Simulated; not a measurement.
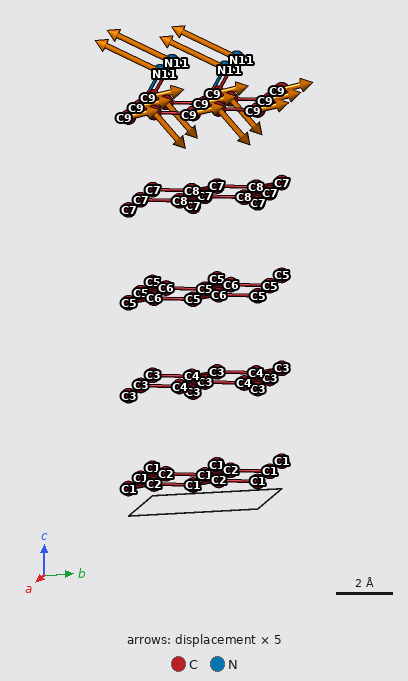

This is a constrained relaxation of a slab of composition C10N (cut from the P6_3/mmc phase). The starting structure is drawn; orange arrows show the displacements, 5 times their true length.

Style: ball-and-stick. Shown: the 2 × 2 repeat of the cell, outlined in the plane, without the vacuum, slightly off an axis.

Case: N put at a bridge C-C site. The slab is the (0 0 1) face of C with N on it. 4 atoms are held fixed.

Theory: DFT PBE+D3(BJ), scalar-relativistic, plane waves, PAW.

Input file:
```yaml
crystal:
  lattice:
    - [2.4649634496, 0.0, 0.0]
    - [-1.2324817248, 2.1347209667, 0.0]
    - [0.0, 0.0, 32.4810787455]
  atoms:
    - { symbol: C, position: [0.0, 0.0, 0.2616908208] }
    - { symbol: C, position: [0.6666666667, 0.3333333333, 0.2616908159] }
    - { symbol: C, position: [0.0, 0.0, 0.3654518342] }
    - { symbol: C, position: [0.3333333333, 0.6666666667, 0.3654518293] }
    - { symbol: C, position: [0.0, 0.0, 0.4692128476] }
    - { symbol: C, position: [0.6666666667, 0.3333333333, 0.4692128427] }
    - { symbol: C, position: [0.0, 0.0, 0.572973861] }
    - { symbol: C, position: [0.3333333333, 0.6666666667, 0.5729738562] }
    - { symbol: C, position: [0.0, 0.0, 0.6767348744] }
    - { symbol: C, position: [0.6666666667, 0.3333333333, 0.6767348696] }
    - { symbol: "N", position: [0.1666666667, 0.3333333333, 0.7167581757] }
basis:
  ecutwfc: 420
kpoints:
  mp_grid: { grid: [12, 12, 1] }
hamiltonian:
  xc: pbe
  dispersion: d3bj
scf:
  occupations: { method: gaussian, width: 0.1 }
output:
  forces: true
  eigenvalues: true
relax:
  adjacent_minimum: "off"
  f_tol: 0.03
  max_steps: 70
  constraints: [{ sites: [0, 1, 2, 3] }]
efield:
  axis: 3
  dipole_correction: true
```

Question: Describe the change and its energy.

Answer: After 6 accepted moves (7 points after the start) the energy has fallen by 1.190 eV per cell of the calculation. Largest force component: 3.5 eV/Å at the start, 0.01 eV/Å at the end. The line search rejected the trial step at point 4 of the run, counted from 0. N11 moves most: 0.53 Å at 66° to the normal (+c side). Largest moves by element: N 0.53 Å, C 0.35 Å. The cell doesn't change. Near-neighbour distances that change, for instance: C10–N11 1.791 → 2.276 Å, C9–C10 1.423 → 1.459 Å, C9–N11 1.482 → 1.455 Å. Bond angles that change, for instance: C10–C9–N11 76.1° → 102.7°, C10–C9–N11 118.7° → 102.7°, C10–C9–C10 120.0° → 115.3°. The run may lie on a higher electronic state than the lowest, so the end point isn't shown to be the ground-state structure.

Limits of the set-up: the cell has an odd number of electrons but was run without spin polarisation; the periodic images lie only 2.5 Å apart, so the values are limited by the cell's size.

Run time: the PBE+D3(BJ) relaxation behind this (11 atoms in its input) needed 3.4 min (wall time) on one thread (processor not recorded). The program was a development build.
